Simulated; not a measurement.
## A series of single points on Al3GaN4

System: Al3GaN4 (Cmm2, 8 atoms in the cell).
Method: DFT r2SCAN, scalar-relativistic, plane waves, PAW, no spin polarisation.

The 7 runs differ only in the geometry, by a shift of atoms along one path in a fixed cell. The shift s is measured from run 4: Al2 moves along the Cartesian direction (0.00, −1.00, 0.00), and Al1, Al3, Ga4, N5, N6, N7 and N8 with it in fixed proportion. The structure derives from a Materials Project entry.

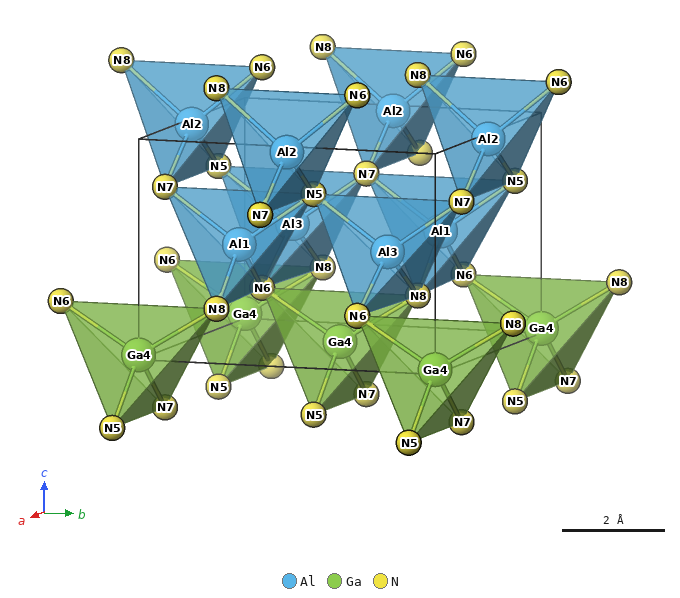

Figure 1. The structure of run 4 (polyhedral view of the cell 2 times as large as that of the calculation, set on its symmetry axes, seen slightly off an axis; polyhedra are completed across the faces of the cell; atoms are numbered from 1 in the order of the input). An atom can appear more than once, as a periodic image.

### Input of run 4
```yaml
crystal:
  lattice:
    - [4.4012372926, 0.0, 0.0]
    - [0.0, 4.4012372926, 0.0]
    - [0.0, 0.0, 4.4012372926]
  atoms:
    - { symbol: Al, position: [0.5, 0.492523497, 0.0] }
    - { symbol: Al, position: [0.5, -0.025560994, 0.5] }
    - { symbol: Al, position: [0.0, 0.492523497, 0.5] }
    - { symbol: Ga, position: [0.0, 0.0216310438, 0.0] }
    - { symbol: "N", position: [0.7513996517, 0.7370502353, 0.2486003483] }
    - { symbol: "N", position: [0.7375166687, 0.2481339149, 0.7375166687] }
    - { symbol: "N", position: [0.2486003483, 0.7370502353, 0.7513996517] }
    - { symbol: "N", position: [0.2624833313, 0.2481339149, 0.2624833313] }
basis:
  ecutwfc: 500
kpoints:
  mp_grid: { grid: [6, 6, 6] }
hamiltonian:
  xc: r2scan
scf:
  occupations: { method: gaussian, width: 0.05 }
output:
  forces: true
  stress: true
  eigenvalues: true
```

Command:
```bash
dft run input.yaml --threads 2 --pin off --max-ram 5120MiB --backend cpu --events-out ev --progress --plain --runs-dir out
```

Run 6 differs from it as follows:
```diff
-    - { symbol: Al, position: [0.5, 0.492523497, 0.0] }
-    - { symbol: Al, position: [0.5, -0.025560994, 0.5] }
-    - { symbol: Al, position: [0.0, 0.492523497, 0.5] }
-    - { symbol: Ga, position: [0.0, 0.0216310438, 0.0] }
-    - { symbol: "N", position: [0.7513996517, 0.7370502353, 0.2486003483] }
-    - { symbol: "N", position: [0.7375166687, 0.2481339149, 0.7375166687] }
-    - { symbol: "N", position: [0.2486003483, 0.7370502353, 0.7513996517] }
-    - { symbol: "N", position: [0.2624833313, 0.2481339149, 0.2624833313] }
+    - { symbol: Al, position: [0.5, 0.4850469939, 0.0] }
+    - { symbol: Al, position: [0.5, -0.051121988, 0.5] }
+    - { symbol: Al, position: [0.0, 0.4850469939, 0.5] }
+    - { symbol: Ga, position: [0.0, 0.0432620876, 0.0] }
+    - { symbol: "N", position: [0.7583411431, 0.7296423104, 0.2416588569] }
+    - { symbol: "N", position: [0.7305751773, 0.24072599, 0.7305751773] }
+    - { symbol: "N", position: [0.2416588569, 0.7296423104, 0.7583411431] }
+    - { symbol: "N", position: [0.2694248227, 0.24072599, 0.2694248227] }
```

### Results, with one run withheld

```csv
run,shift s of Al2 (Å),"free energy per atom, from the lowest run given (meV)",pressure (GPa),gap on the mesh (eV),force along the path (eV/Å)
1,−0.4125,120.36,−0.23,3.38,6.329
2,−0.0750,0.00,0.00,3.96,−0.841
3,−0.0375,5.90,−0.02,3.90,−1.676
4,0.0000,15.70,−0.03,3.84,−2.501
5,0.0750,46.72,−0.09,3.68,−4.103
6,0.1125,?,?,?,?
7,0.1500,92.35,−0.18,3.49,−5.615
```

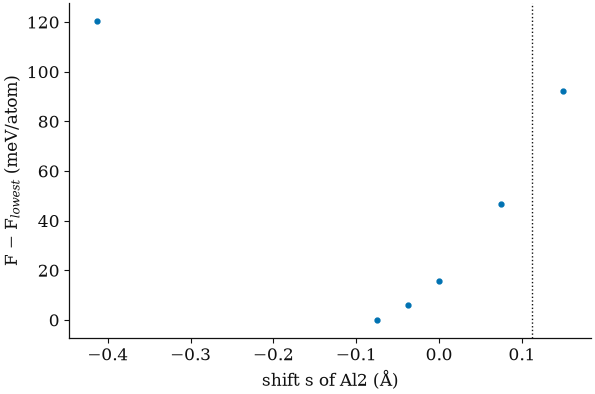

Figure 2. Free energy per atom of the runs given; the dotted line marks run 6.

What should run 6 give?

A cubic polynomial in the coordinate, fitted to the 6 runs given, misses them by at most 0.08 meV per atom. With x = s + 0.0500, it reads F = 3.5267 + 177.41 x + 1349.9 x² − 78.829 x³ (meV per atom). At run 6 it gives 67.66 meV per atom, and the run itself gives 67.76. The slope of the fit gives a force −dF/ds of −4.879 eV/Å along the path (summed over the atoms that move), and the printed forces give −4.872 eV/Å. The fit has its minimum at s = −0.1153 Å. The gap on the mesh lies between 3.38 eV (run 1) and 3.96 eV (run 2); run 6 has 3.59 eV. These are gaps of this functional on this mesh, which can miss the band edges; they aren't the measured gap.

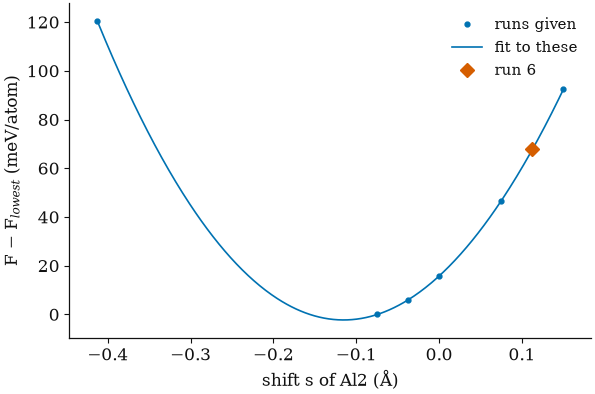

Figure 3. The fit and the withheld run.

### Output, shortened to warnings, some set-up lines, iterations and results (run 6)
```
Basis set: ecut = 500 eV, 2109 PW (Γ), exchange–correlation on 144×144×144 points (64 copies of the dense FFT grid, shifted against one another)
Symmetry: 4 space group operations
k-points: 52 of 216 (time reversal used)
Initial density: superposition of atomic densities (neutral atoms: chi_scale 0, normalization atom), corrected by the library's trained network
[...]
SCF iter   1: F=—  HF=-6960.884386 eV  |F-HF|=—  |Δ(HF+E_count)|=         —  Δρ=8.31e-3  dr2=4.51e-2  dr2_τ=5.48e-1  ethr=1.77e-3  ⟨swp⟩=7.1  Hψ=7786  notcnv=0
SCF iter   2: F=—  HF=-6961.129456 eV  |F-HF|=—  |Δ(HF+E_count)|=   2.45e-1  Δρ=5.17e-3  dr2=1.81e-2  dr2_τ=3.59e-4  ethr=1.07e-4  ⟨swp⟩=2.2  Hψ=3253  notcnv=0  defer=192
SCF iter   3: F=—  HF=-6961.127556 eV  |F-HF|=—  |Δ(HF+E_count)|=   1.90e-3  Δρ=2.51e-3  dr2=2.56e-3  dr2_τ=2.96e-4  ethr=4.32e-5  ⟨swp⟩=2.0  Hψ=2495  notcnv=0  defer=140
SCF iter   4: F=—  HF=-6961.126633 eV  |F-HF|=—  |Δ(HF+E_count)|=   9.23e-4  Δρ=4.09e-4  dr2=8.16e-5  dr2_τ=3.40e-5  ethr=6.09e-6  ⟨swp⟩=2.3  Hψ=2414  notcnv=0  defer=140
SCF iter   5: F=—  HF=-6961.126655 eV  |F-HF|=—  |Δ(HF+E_count)|=   2.22e-5  Δρ=1.32e-4  dr2=1.46e-5  dr2_τ=5.24e-7  ethr=1.94e-7  ⟨swp⟩=2.7  Hψ=2407  notcnv=0  defer=140
SCF iter   6: F=—  HF=-6961.126659 eV  |F-HF|=—  |Δ(HF+E_count)|=   3.29e-6  Δρ=5.69e-5  dr2=2.47e-6  dr2_τ=1.93e-7  ethr=3.48e-8  ⟨swp⟩=2.0  Hψ=2366  notcnv=0  defer=140
SCF iter   7: F=-6961.126658 eV  HF=-6961.126658 eV  |F-HF|=2.50e-8  |Δ(HF+E_count)|=   3.06e-7  Δρ=1.14e-5  dr2=9.42e-8  dr2_τ=1.18e-8  ethr=2.38e-10  ⟨swp⟩=8.9  Hψ=7246  …
SCF 1 converged in 7 iterations: F = -6961.126658 eV  dr2 = 9.42e-8
SCF converged after 7 iterations
Free energy (F): -6961.126658 eV
Harris-Foulkes:  -6961.126658 eV  (|F-HF|=2.50e-8)
Internal energy: -6961.126658 eV  (E = F + TS)
E sigma→0 (E₀):  -6961.126658 eV
Fermi energy:    9.253844 eV
--- Per-component energies (eV) ---
  E_band       = 5.345277
  E_kinetic    = 727.600213
  E_local      = -3060.555271  (includes V_loc(G=0)·N_el)
  E_nonlocal   = 638.988141
  E_hartree    = 1347.413965
  E_xc         = -418.103230
  E_vxc        = -500.786776  (∫ρ·V_xc dr)
  E_paw        = -3943.998942  (= ΣΔE_a)
  E_vpaw       = -521.772057  (= ΣTr[D̂ρ^β])
  E_aug_tail   = 0.000030  (compensation charges beyond the density's cutoff)
  E_vtau       = 27.038248  (kinetic-family band-sum trace: ∫τ·v_τ [+ j·A + Jᵃ·Aᵃ] dr)
  E_ewald      = -2251.519912
  E_core_change = -0.951652  (= ΣΔE_core)
  E_smearing   = -0.000000  (= −TS)
  E_closure    = 0.000000  (closes the sum)
  Σ components = -6961.126658   (vs F -6961.126658, Δ=0.00e0)
--- Forces (eV/Å), atoms counted from 1 ---
  atom   1  Al    -0.00000000     0.41218281    -0.00000000
  atom   2  Al    -0.00000000     1.41982164    -0.00000000
  atom   3  Al     0.00000000     0.41218281    -0.00000000
  atom   4  Ga     0.00000000    -2.93714706    -0.00000000
  atom   5  N     -0.28356381     0.16810643     0.28356381
  atom   6  N      0.19931258     0.17840611     0.19931258
  atom   7  N      0.28356381     0.16810643    -0.28356381
  atom   8  N     -0.19931258     0.17840611    -0.19931258
  max |Σ_I F_I| component: 6.53e-5 eV/Å
--- Stress (GPa, compression-positive) ---
        0.699019      -0.000000       1.831444
       -0.000000      -1.798447      -0.000000
        1.831444      -0.000000       0.699019
  P = ⅓ Tr σ = -0.1335 GPa (-1.335 kbar)
```

Run times: 7 timed runs behind this (r2SCAN single point; inputs of 8 atoms) needed 17 to 18 s of wall time each (median 17 s), on 2 threads of Arm Neoverse V1. The hosts were shared with other jobs. The program was a development build.
